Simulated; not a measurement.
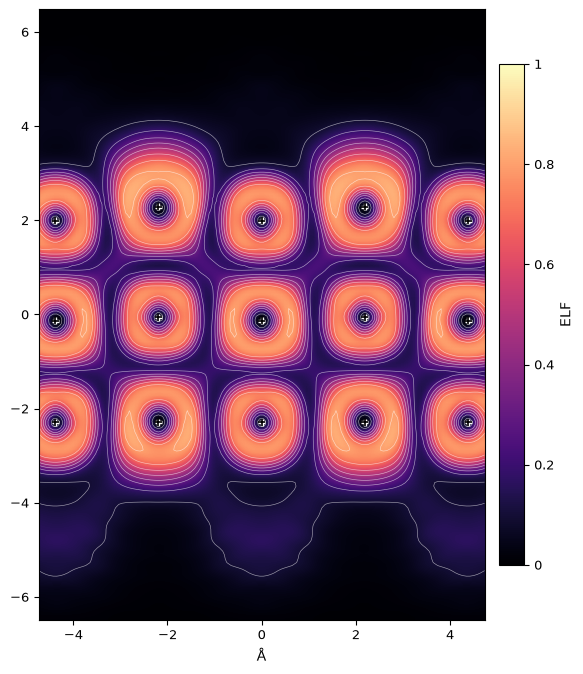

The ELF on a plane through atoms (crosses mark nuclei in the plane).

Method: DFT PBE+D3(BJ), scalar-relativistic, plane waves, PAW.

Candidates:
A. CdTe, a = 6.52 Å, b = 6.52 Å, c = 6.52 Å, α = 90.00°, β = 90.00°, γ = 90.00°. Space group F-43m.
B. NbN (slab), a = 6.20 Å, b = 6.20 Å, c = 20.38 Å, α = 90.00°, β = 90.00°, γ = 90.00°. Relaxed with some atoms or directions held in place (force components of up to 1.2 eV/Å remain).
C. Mo (slab), a = 5.42 Å, b = 5.42 Å, c = 20.43 Å, α = 90.00°, β = 90.00°, γ = 109.47°. Computed without spin polarisation.

> Which candidate gave the map?

Candidate B: NbN on the (11̄0) plane of the calculation cell, a cut from vacuum to vacuum, which holds Nb and N. Nb–N (2.13 Å): the ELF peaks at about 0.80 in the valence shell of N, 0.6 Å from its nucleus, and drops to about 0.20 between the two atoms (no shared electron pair shows on this line). Nb–Nb (3.00 Å): the ELF is about 0.25 at the midpoint: no localised pair shows between them.

Wall times: PBE+D3(BJ) cell relaxation (2 atoms), 6.5 s; PBE+D3(BJ) relaxation (2 runs, 12 to 24 atoms), 21 to 42 s each. They ran on 4 threads of various Arm Neoverse and Intel Xeon processors. The times give a sense of scale, and aren't a controlled comparison. The hosts were shared, so the times are rough. The program was a development build.
